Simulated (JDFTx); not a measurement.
**Single-point calculation at one volume of an equation of state of HgS**

HgS (F-43m, 2 atoms in the cell), computed with Kohn-Sham DFT of a periodic cell, PBEsol, PseudoDojo-SR-PBEsol-0.4.1-standard, no spin polarisation (JDFTx 1.7.0 (patched build)).

The structure derives from an entry of the Crystallography Open Database. It belongs to a series of runs on one base structure; here: volume scaled by 0.98.

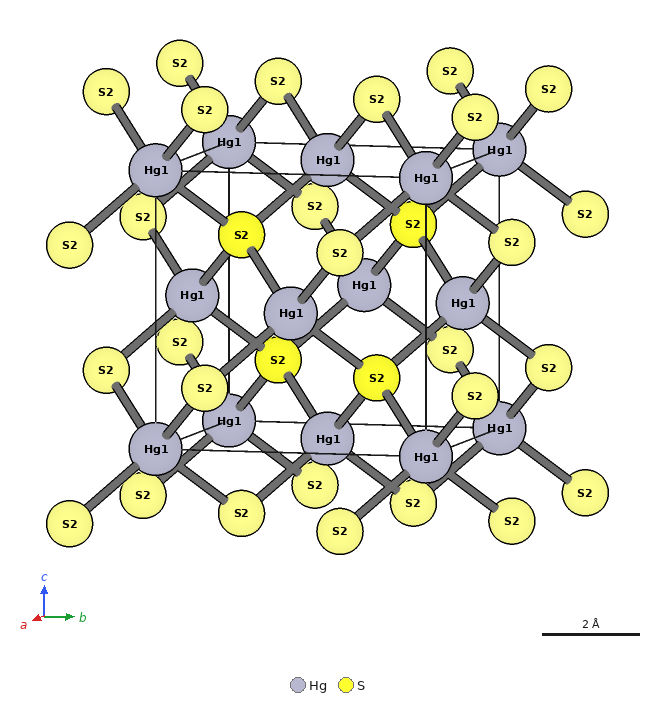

Fig. 1: The structure as given in the input (ball-and-stick view of the cell 4 times as large as that of the calculation, set on its symmetry axes, seen slightly off an axis; neighbours outside the cell are drawn fainter; atoms are numbered from 1 in the order of the input). An atom can appear more than once, as a periodic image.

## Key numbers

- outcome: converged
- space group (tolerance 0.01 Å): F-43m (216)
- electrons treated: 26
- free energy: −4528.6790 eV
- Fermi energy: 8.620 eV
- gap on the k-point mesh: none (metallic)
- pressure: 2.06 GPa
- largest force (length of the vector): under 0.001 eV/Å
- hardware: 1 thread of AMD EPYC (Zen 3), 32 GiB of memory available, shared host
- wall time: 1.9 min
- peak memory: 0.13 GiB

Spin–orbit coupling is left out, which matters for Hg.

## The input
```
lattice \
    0.0000000000     5.4919463107     5.4919463107 \
    5.4919463107     0.0000000000     5.4919463107 \
    5.4919463107     5.4919463107     0.0000000000
coords-type Lattice
ion Hg     0.0000000000     0.0000000000     0.0000000000 1
ion S      0.7500000000     0.7500000000     0.7500000000 1

ion-species pseudo/Hg.upf
ion-species pseudo/S.upf
elec-cutoff 33 264
elec-ex-corr gga-PBEsol
kpoint-folding 8 8 8
elec-smearing Fermi 0.0018374661
elec-n-bands 19
electronic-SCF nIterations 100 energyDiffThreshold 1e-09
electronic-minimize nIterations 30 energyDiffThreshold 1e-7
forces-output-coords Cartesian

dump-name run.$VAR
dump End Ecomponents EigStats BandEigs Kpoints Forces Stress ElecDensity Dtot KEdensity
```

Run as:
```bash
jdftx -c 1 -i HgS.in -o HgS.out
```

## The program's output
```
*************** JDFTx 1.7.0 (patched build) ***************

Input parsed successfully to the following command list (including defaults):
[... the input with its defaults ...]

---------- Setting up symmetries ----------

Found 48 point-group symmetries of the bravais lattice
Found 24 space-group symmetries with basis
Applied RMS atom displacement 0 bohrs to make symmetries exact.

---------- Initializing the Grid ----------
R =
[            0      5.49195      5.49195  ]
[      5.49195            0      5.49195  ]
[      5.49195      5.49195            0  ]
unit cell volume = 331.29
G =
[  -0.572036   0.572036   0.572036  ]
[   0.572036  -0.572036   0.572036  ]
[   0.572036   0.572036  -0.572036  ]
Minimum fftbox size, Smin = [  60  60  60  ]
Chosen fftbox size, S = [  60  60  60  ]

---------- Initializing tighter grid for wavefunction operations ----------
R =
[            0      5.49195      5.49195  ]
[      5.49195            0      5.49195  ]
[      5.49195      5.49195            0  ]
unit cell volume = 331.29
G =
[  -0.572036   0.572036   0.572036  ]
[   0.572036  -0.572036   0.572036  ]
[   0.572036   0.572036  -0.572036  ]
Minimum fftbox size, Smin = [  44  44  44  ]
Chosen fftbox size, S = [  48  48  48  ]

---------- Exchange Correlation functional ----------
Initalized PBEsol GGA exchange.
Initalized PBEsol GGA correlation.

---------- Setting up pseudopotentials ----------
Width of ionic core gaussian charges (only for fluid interactions / plotting) set to 0

Reading pseudopotential file 'pseudo/Hg.upf':
  'Hg' pseudopotential, 'PBESOL' functional
  Generated using ONCVPSP code by D. R. Hamann
  20 valence electrons, 4 orbitals, 7 projectors, 1001 radial grid points, with lMax = 3
    5S    l: 0   occupation:  2.0   eigenvalue: -4.345523
    5P    l: 1   occupation:  6.0   eigenvalue: -2.445050
    5D    l: 2   occupation: 10.0   eigenvalue: -0.363070
    6S    l: 0   occupation:  2.0   eigenvalue: -0.252345
  Core radius for overlap checks: 1.57 bohrs.

Reading pseudopotential file 'pseudo/S.upf':
  'S' pseudopotential, 'PBESOL' functional
  Generated using ONCVPSP code by D. R. Hamann
  6 valence electrons, 2 orbitals, 6 projectors, 1001 radial grid points, with lMax = 2
    3S    l: 0   occupation:  2.0   eigenvalue: -0.631879
    3P    l: 1   occupation:  4.0   eigenvalue: -0.256451
  Core radius for overlap checks: 1.58 bohrs.

Initialized 2 species with 2 total atoms.

Folded 1 k-points by 8x8x8 to 512 k-points.

---------- Setting up k-points, bands, fillings ----------
Adding inversion symmetry to k-mesh for non-inversion-symmetric unit cell.
Reduced to 29 k-points under symmetry.
Computing the number of bands and number of electrons
Calculating initial fillings.
nElectrons:  26.000000   nBands: 19   nStates: 29

----- Setting up reduced wavefunction bases (one per k-point) -----
average nbasis = 3001.393 , ideal nbasis = 2999.672

---------- Setting up ewald sum ----------
Optimum gaussian width for ewald sums = 2.494347 bohr.
Real space sum over 1331 unit cells with max indices [  5  5  5  ]
Reciprocal space sum over 2197 terms with max indices [  6  6  6  ]

---------- Allocating electronic variables ----------
Initializing wave functions:  linear combination of atomic orbitals
Note: number of bands (19) exceeds available atomic orbitals (14)
Hg pseudo-atom occupations:   s ( 2 2 )  p ( 6 )  d ( 10 )
S pseudo-atom occupations:   s ( 2 )  p ( 4 )
	FillingsUpdate:  mu: +0.380022655  nElectrons: 26.000000
LCAOMinimize: Iter:   0  F: -166.3108626475251413  |grad|_K:  3.119e-03  alpha:  1.000e+00
	FillingsUpdate:  mu: +0.342232222  nElectrons: 26.000000
LCAOMinimize: Iter:   1  F: -166.3384330962207400  |grad|_K:  4.751e-05  alpha:  5.383e-01  linmin:  1.074e-01  cgtest: -3.153e-01
	FillingsUpdate:  mu: +0.341966932  nElectrons: 26.000000
LCAOMinimize: Iter:   2  F: -166.3384422857352263  |grad|_K:  1.663e-05  alpha:  8.657e-01  linmin:  1.024e-03  cgtest:  3.072e-01
	FillingsUpdate:  mu: +0.342176888  nElectrons: 26.000000
LCAOMinimize: Iter:   3  F: -166.3384430910956837  |grad|_K:  1.977e-06  alpha:  5.568e-01  linmin:  1.915e-05  cgtest:  2.292e-03
	FillingsUpdate:  mu: +0.342186077  nElectrons: 26.000000
LCAOMinimize: Iter:   4  F: -166.3384431077180636  |grad|_K:  2.059e-07  alpha:  8.122e-01  linmin: -4.870e-04  cgtest:  5.333e-04
LCAOMinimize: Converged (|Delta F|<1.000000e-06 for 2 iters).

-------- Electronic minimization -----------
Will mix electronic density at each iteration.
	FillingsUpdate:  mu: +0.342186077  nElectrons: 26.000000
	FillingsUpdate:  mu: +0.335474985  nElectrons: 26.000000
SCF: Cycle:  0   F: -166.412108198553852   dF: -7.367e-02   |Residual|: 9.500e-02   |deigs|: 1.083e-01
	FillingsUpdate:  mu: +0.320434140  nElectrons: 26.000000
SCF: Cycle:  1   F: -166.425180944286780   dF: -1.307e-02   |Residual|: 3.304e-02   |deigs|: 1.177e-02
	FillingsUpdate:  mu: +0.315821884  nElectrons: 26.000000
SCF: Cycle:  2   F: -166.425862078791852   dF: -6.811e-04   |Residual|: 9.337e-03   |deigs|: 3.046e-03
	FillingsUpdate:  mu: +0.316280085  nElectrons: 26.000000
SCF: Cycle:  3   F: -166.425879367902581   dF: -1.729e-05   |Residual|: 2.871e-03   |deigs|: 9.135e-04
	FillingsUpdate:  mu: +0.316672108  nElectrons: 26.000000
SCF: Cycle:  4   F: -166.425882422926065   dF: -3.055e-06   |Residual|: 5.760e-04   |deigs|: 5.253e-04
	FillingsUpdate:  mu: +0.316743952  nElectrons: 26.000000
SCF: Cycle:  5   F: -166.425882937380550   dF: -5.145e-07   |Residual|: 2.811e-04   |deigs|: 1.562e-04
	FillingsUpdate:  mu: +0.316780740  nElectrons: 26.000000
SCF: Cycle:  6   F: -166.425883098206441   dF: -1.608e-07   |Residual|: 6.161e-05   |deigs|: 8.594e-05
	FillingsUpdate:  mu: +0.316774443  nElectrons: 26.000000
SCF: Cycle:  7   F: -166.425883145903271   dF: -4.770e-08   |Residual|: 3.632e-05   |deigs|: 7.290e-05
	FillingsUpdate:  mu: +0.316777696  nElectrons: 26.000000
SCF: Cycle:  8   F: -166.425883164847818   dF: -1.894e-08   |Residual|: 1.771e-05   |deigs|: 6.159e-05
	FillingsUpdate:  mu: +0.316779186  nElectrons: 26.000000
SCF: Cycle:  9   F: -166.425883171925477   dF: -7.078e-09   |Residual|: 1.332e-05   |deigs|: 8.912e-05
	FillingsUpdate:  mu: +0.316778957  nElectrons: 26.000000
SCF: Cycle: 10   F: -166.425883174726607   dF: -2.801e-09   |Residual|: 2.043e-05   |deigs|: 6.124e-05
	FillingsUpdate:  mu: +0.316780186  nElectrons: 26.000000
SCF: Cycle: 11   F: -166.425883176201694   dF: -1.475e-09   |Residual|: 5.807e-06   |deigs|: 8.396e-05
	FillingsUpdate:  mu: +0.316779998  nElectrons: 26.000000
SCF: Cycle: 12   F: -166.425883176695578   dF: -4.939e-10   |Residual|: 7.703e-06   |deigs|: 6.027e-05
	FillingsUpdate:  mu: +0.316780016  nElectrons: 26.000000
SCF: Cycle: 13   F: -166.425883176985963   dF: -2.904e-10   |Residual|: 5.940e-06   |deigs|: 2.507e-04
SCF: Converged (|Delta E|<1.000000e-09 for 2 iters).

Setting wave functions to eigenvectors of Hamiltonian

# Stress tensor in Cartesian coordinates [Eh/a0^3]:
[ -6.98508e-05            0            0  ]
[            0 -6.98508e-05            0  ]
[            0            0 -6.98508e-05  ]

# Ionic positions in lattice coordinates:
ion Hg   0.000000000000000   0.000000000000000   0.000000000000000 1
ion S   0.750000000000000   0.750000000000000   0.750000000000000 1

# Forces in Cartesian coordinates:
force Hg  -0.000000000000000  -0.000000000000000   0.000000000000000 1
force S  -0.000000000000000  -0.000000000000000  -0.000000000000000 1

# Energy components:
   Eewald =      -99.7580990936992151
       EH =       52.4590056074845705
     Eloc =     -158.7202260925818109
      Enl =        7.4953802980850845
      Exc =      -30.5933126915880180
 Exc_core =       11.1563100946022313
       KE =       51.5350806373723884
-------------------------------------
     Etot =     -166.4258612403247639
       TS =        0.0000219366612116
-------------------------------------
        F =     -166.4258831769859626

IonicMinimize: Iter:   0  F: -166.425883176985963  |grad|_K:  6.521e-36
IonicMinimize: Converged (|grad|_K<1.000000e-04).

#--- Lowdin population analysis ---
# oxidation-state Hg +1.126
# oxidation-state S -0.900

Dumping 'run.eigStats' ...
	eMin: -3.895885 at state 0 ( [ +0.000000 +0.000000 +0.000000 ] spin 0 )
	HOMO: +0.314773 at state 0 ( [ +0.000000 +0.000000 +0.000000 ] spin 0 )
	mu  : +0.316780
	LUMO: +0.342233 at state 1 ( [ +0.000000 +0.000000 +0.125000 ] spin 0 )
	eMax: +0.775137 at state 28 ( [ +0.250000 +0.500000 -0.250000 ] spin 0 )
	HOMO-LUMO gap: +0.027460
	Optical gap  : +0.033352 at state 1 ( [ +0.000000 +0.000000 +0.125000 ] spin 0 )
Done!
```
